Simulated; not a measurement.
System: CeCrO₃, space group Pm-3m, 5 atoms in the cell, a database entry, rescaled.

```cif
data_structure
_symmetry_space_group_name_H-M 'Pm-3m'
_symmetry_Int_Tables_number 221
_cell_length_a 3.9220
_cell_length_b 3.9220
_cell_length_c 3.9220
_cell_angle_alpha 90.000
_cell_angle_beta 90.000
_cell_angle_gamma 90.000
_cell_volume 60.33
loop_
_atom_site_label
_atom_site_type_symbol
_atom_site_symmetry_multiplicity
_atom_site_Wyckoff_symbol
_atom_site_fract_x
_atom_site_fract_y
_atom_site_fract_z
_atom_site_occupancy
O1 O 3 c 0.50000 0.50000 0.00000 1
Cr1 Cr 1 b 0.50000 0.50000 0.50000 1
Ce1 Ce 1 a 0.00000 0.00000 0.00000 1
```

Computed with an electronic-structure code: DFT with r2SCAN, PAW plane waves, U = 3.6 eV, J = 0.47 eV on Ce f; U = 3.51 eV, J = 0.66 eV on Cr d, spin-polarised, 6×6×6 k mesh, Gaussian smearing of 0.27 eV.

Predict the main features of the band structure and density of states. The path is Γ–X–M–Γ–R–X–R–M.

A semiconductor. The gap along this path is 1.81 eV and indirect, from the valence-band top at R to the conduction-band bottom at M; the smallest direct gap is 1.98 eV, at R. The top filled level has spin up and the bottom empty one spin up. By projected weight, the top eV of the valence band is Cr 3d (55 %) and O 2p (40 %); the bottom eV of the conduction band is Ce 4f almost alone. The two spin channels differ: the cell has a net moment of 4.0 μB, with spin up in the majority.

The run kept no symmetry, so the electronic state (orbital or magnetic order) can be less symmetric than the lattice. The run may have settled in a state above the lowest, so this need not be the ground state. The cell is at −8 GPa in this functional.

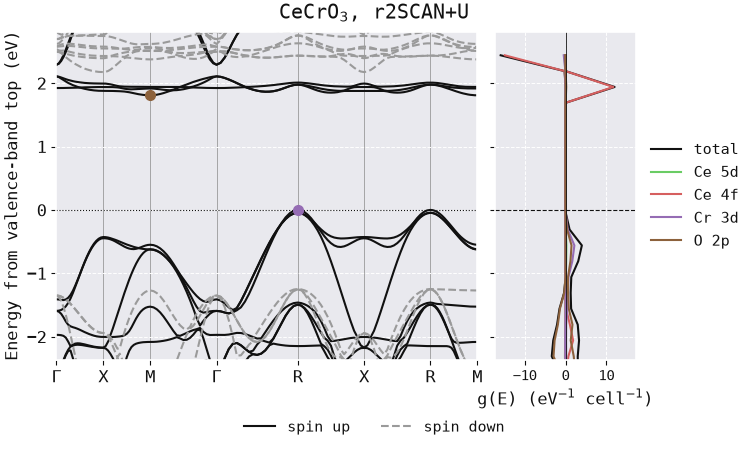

Band structure and density of states. Energies are counted from the top of the valence band. The path runs straight from each named point to the next. The partial curves are projected on Löwdin-orthogonalised atomic shells. Spin-down states are drawn negative.

The run behind this (5 atoms in its input) needed 2 min (wall time) on one thread of AMD EPYC 9R45 (Zen 5). Launch command: `dft run input.yaml --threads 1 --pin off --max-ram 2560MiB --backend cpu --events-out ev --progress --plain --runs-dir out`. The host was shared, and the program was a development build.
